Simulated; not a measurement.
The input:

```
crystal:
  lattice:
    - [0.0, 3.790589, 0.0]
    - [3.790589, 0.0, 0.0]
    - [1.895295, 1.895295, -4.387963]
  atoms:
    - { symbol: Ta, position: [0.0, 0.0, 0.0] }
    - { symbol: Ga, position: [0.5, 0.5, 0.0] }
    - { symbol: Ga, position: [0.25, 0.75, 0.5] }
    - { symbol: Ga, position: [0.75, 0.25, 0.5] }
  symmetry: { tolerance: 0.0003 }
kpoints:
  mp_grid: { grid: [10, 10, 10], shift: [0, 0, 0] }
  band_path:
    path:
      - [0.0, 0.0, 0.0]
      - [0.5, 0.5, 0.5]
      - [0.5, 0.5, 0.25]
      - [0.0, 0.5, 0.0]
      - [0.0, 0.0, 0.0]
      - [0.0, 0.0, -0.5]
      - [0.0, 0.40671808, -0.29664096]
      - [0.0, 0.59328192, 0.29664096]
      - [0.0, 0.0, 0.0]
      - [0.5, 0.5, 0.5]
      - [0.40671808, 0.59328192, 0.5]
    npoints: 6
magnetization:
  spin_polarized: false
scf:
  occupations: { method: fermi_dirac }
  lower_state_search: "off"
  max_iter: 200
hamiltonian:
  pseudopotentials: { kind: paw }
  xc: pbe
basis:
  ecutwfc: 420
  fft_grid_basis: typed
output:
  forces: true
  stress: true
  eigenvalues: true
  bader: true
  populations: true
  elf: true
  write_potential: true
  volumetric_format: npy
  dos:
    e_range: [-12, 8]
    de: 0.05
    projected: { site_lists: { Ga: [Ga], Ta: [Ta] } }
checkpoint:
  read: saved_state
```

What Bader charges does it give?

The Bader charges are Ta +0.62 e and Ga from −0.27 to −0.17 e. Electrons move from Ta to Ga, 0.6 e a cell. Ta has the largest basins, 16.7 Å³ on average, and Ga the smallest, 15.5 Å³.

Spin-orbit coupling is left out, which matters for Ta.

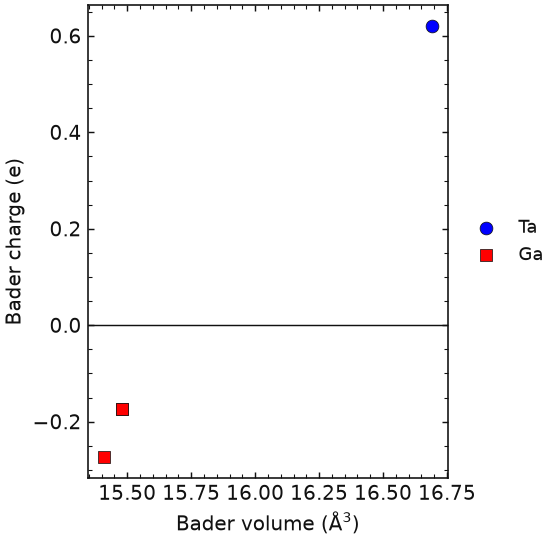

Bader charges of the atoms (positive: electrons lost), against the volumes of their basins.

The run behind this (4 atoms in its input) took 50 s on one thread (processor not recorded). The program was a development build.
